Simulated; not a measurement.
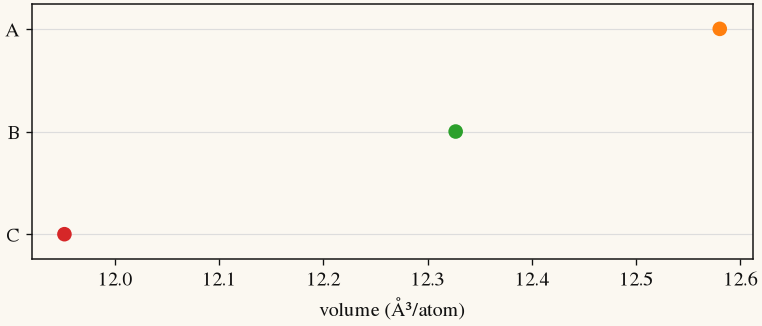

The plot gives the computed volume by functional for HfC, space group Fm-3m (No. 225). The labels are replaced by letters. In alphabetical order the cases are: LDA; PBE; PBE+D3(BJ).

The cell holds 2 atoms.

Computed with an electronic-structure code: volume and cell lengths of one structure relaxed by several density functionals; plane waves with PAW datasets, Γ-centred k mesh. All runs: no spin polarisation.

- occupations: Gaussian
- smearing width: 0.1 eV

The space group named is that of the starting cell.

> Which letter stands for which functional?

A: PBE (12.6 Å³/atom); B: PBE+D3(BJ) (12.3 Å³/atom); C: LDA (12.0 Å³/atom).

Cost: 3 of the runs behind this needed 12 to 25 s of wall time each, on 1 to 2 threads of Arm Neoverse V2 or Intel Xeon Platinum 8375C (Ice Lake). Shared hosts; development build.
